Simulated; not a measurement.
**SrO: density, localisation and related maps**

Input file:

```
crystal:
  lattice:
    - [3.5294398006, 0.0, 0.0]
    - [-1.7647199003, 3.0565845284, 0.0]
    - [0.0, 0.0, 6.1755758504]
  atoms:
    - { symbol: Sr, position: [0.6666666667, 0.3333333333, 0.75] }
    - { symbol: Sr, position: [0.3333333333, 0.6666666667, 0.25] }
    - { symbol: O, position: [0.0, 0.0, 0.5] }
    - { symbol: O, position: [0.0, 0.0, 0.0] }
hamiltonian:
  xc: pbesol
  pseudopotentials: { kind: paw }
kpoints:
  mp_grid: { grid: [9, 9, 5] }
scf:
  occupations: { method: fermi_dirac, width: 0.05 }
output:
  forces: true
  stress: true
  eigenvalues: true
  write_density: true
  write_potential: true
  elf: true
  volumetric_format: npy
```

Command:

```sh
dft run input.yaml --threads 2 --pin off --max-ram 5632MiB --backend cpu --events-out ev --progress --plain --runs-dir out
```

Below, planes, directions and counts refer to the conventional cell (a = 3.53 Å, b = 3.53 Å, c = 6.18 Å, α = 90.00°, β = 90.00°, γ = 120.00°).

Space group P6₃/mmc; a structure from a database of computed crystals, not necessarily the ambient phase.

The calculation used Kohn-Sham DFT of a periodic cell, PBEsol, built-in PAW.

The density is the valence pseudo-density of a PAW calculation; it isn't the true density close to the nuclei.

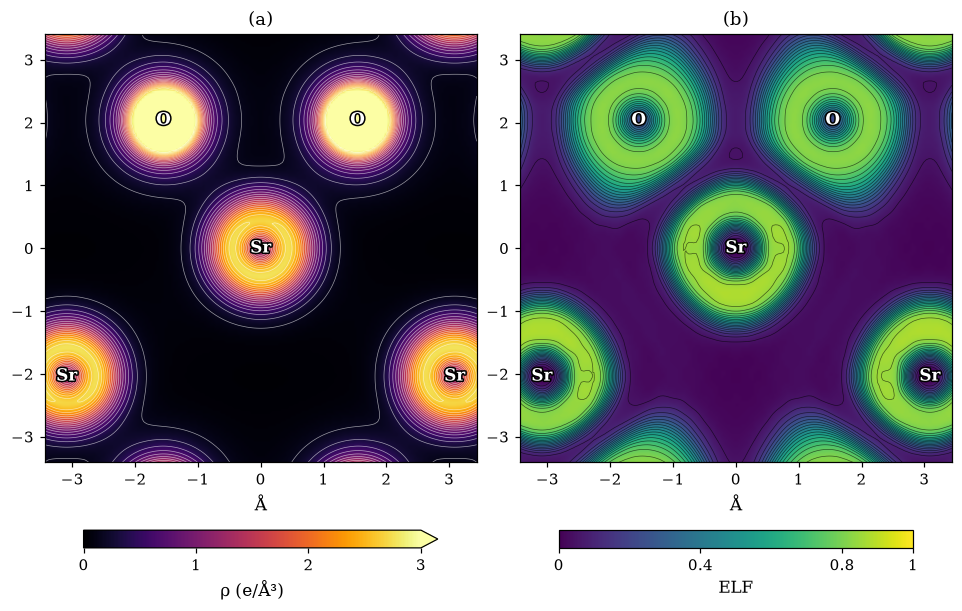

Figure 1. (a) valence pseudo-density; (b) electron localisation function on the (110) plane of the conventional cell.

### Read the bonding off the picture.

- The plane passes through Sr and O nuclei.
- Sr–O (2.56 Å): ρ at the midpoint is about 0.24 e/Å³; the ELF is about 0.10 at the midpoint (a closed-shell, largely ionic contact).
- Between the atoms the lowest density in this plane is 0.02 e/Å³.
- The features right at Sr lie inside the PAW spheres, where the map follows smoothed inner orbitals and isn't to be read closely.

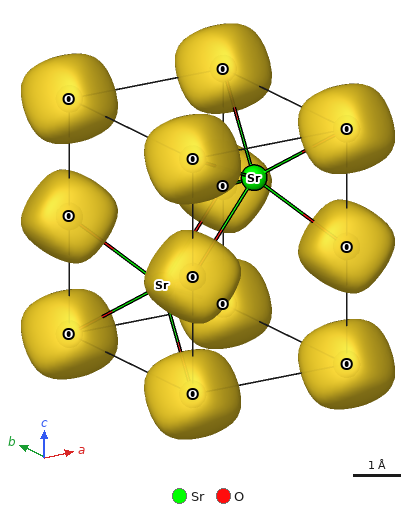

Figure 2. Isosurface of the electron localisation function at 0.6 (yellow), seen at an oblique angle. Core shells and regions of very low density are left out. Sticks mark near contacts.

### Identify the bonds, lone pairs and shells in this picture.

The ELF exceeds this value in two regions wrapped around O (the valence shell of each), counted in one cell of 4 atoms. Any copies at cell faces, edges or corners count once.

### Does the calculation give a band gap?

It is gapped, with a Kohn–Sham gap of 3.0 eV on the k-point mesh (the band edges may lie off the mesh, which would make the gap smaller).
